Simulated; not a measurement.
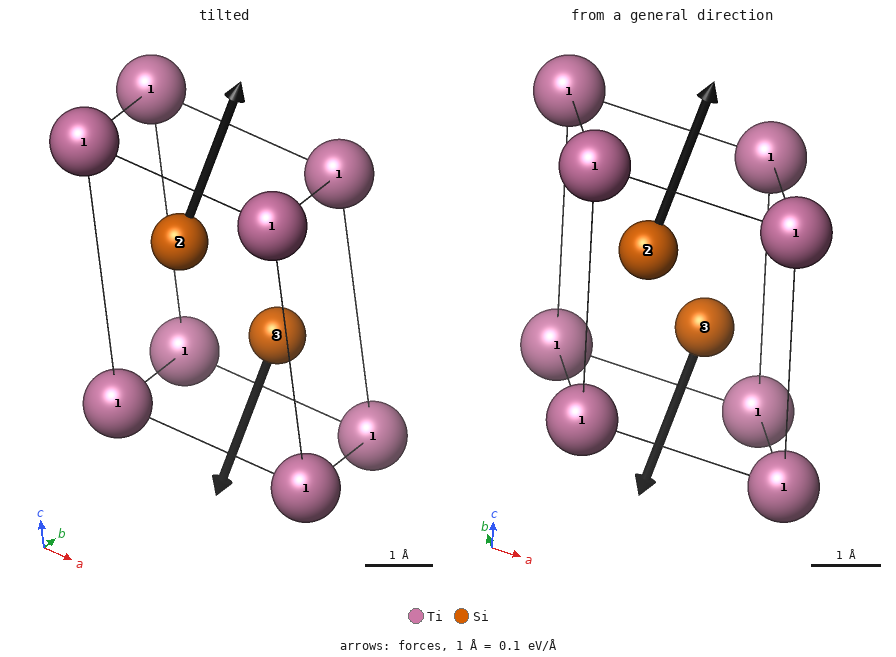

A spheres-only rendering, viewed slightly off an axis and from a general direction. The parallelepiped is the cell (the run's own, in a reduced setting). The arrows are the computed forces on the atoms.

System: TiSi$_{2}$. Electronic-structure method: DFT r2SCAN, scalar-relativistic, plane waves, PAW. Parameters: plane waves up to 500 eV, k-points about 0.12 Å⁻¹ apart, Gaussian smearing of 0.15 eV, no spin polarisation.

Judging by the arrows, is the geometry relaxed?

No. The atoms still feel forces of up to about 0.23 eV/Å, far above a usual threshold of 0.01 to 0.03 eV/Å.

Find the atom with the largest force.

Si2 and Si3, about 0.23 eV/Å.

Its origin is a structure listed in the Materials Project. The cell was then strained or its atoms displaced on purpose. It was the input of a calculation with the program.

Run time: the r2SCAN single point behind this (3 atoms in its input) took 2.3 min of wall time on one thread of Arm Neoverse V1, with a peak memory of 1.4 GiB. The host was shared, and the program was a development build.
